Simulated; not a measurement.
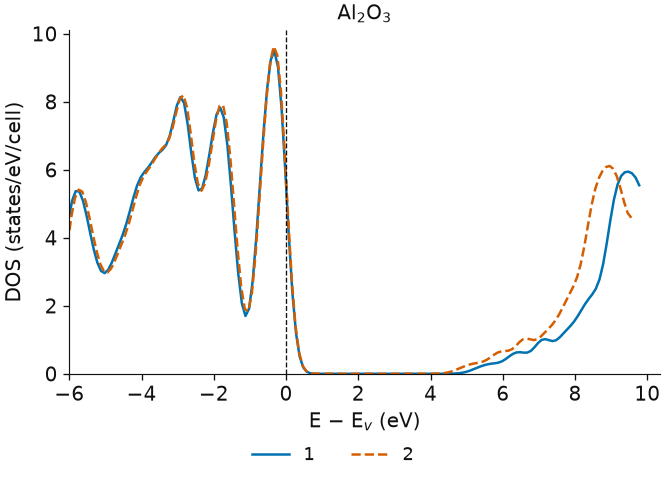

Total densities of states of Al2O3, space group Cmc2_1 (No. 36), 10 atoms in the primitive cell (a = 5.56 Å, b = 5.56 Å, c = 4.92 Å, α = 90.00°, β = 90.00°, γ = 59.29°), by two methods on the same cell. The DOS curves are built from the levels of the k mesh with Gaussians 0.55 eV wide, which also blur the band edges; ripples of that width can come from the mesh. Each is counted from its own valence-band top.

> Which curve is which? The methods: r2SCAN, RPBE.

1 is r2SCAN; 2 is RPBE. r2SCAN gives a gap of 4.97 eV and RPBE gives a gap of 4.53 eV.

Settings. r2SCAN: built-in PAW, no spin polarisation, no spin-orbit coupling, 6×6×6 k mesh, 500 eV cutoff, Fermi-Dirac smearing of 0.05 eV. RPBE: built-in PAW, no spin polarisation, no spin-orbit coupling, 6×6×6 k mesh, 420 eV cutoff, Fermi-Dirac smearing of 0.05 eV.

Gaps are the smallest over all k points computed. The cell is at 8 GPa in RPBE and 0 GPa in r2SCAN. The PAW data sets were made with another functional. LDA, GGA and most meta-GGA functionals understate gaps. The usual form of Al2O3 is corundum.

Wall time of the runs with 10 atoms in the input: RPBE band structure, 22 s on 4 threads of Arm Neoverse V1; r2SCAN band structure, 28 s on 4 threads of Arm Neoverse V2. The times give a sense of scale, and aren't a controlled comparison. The hosts were shared with other jobs. The program was a development build.
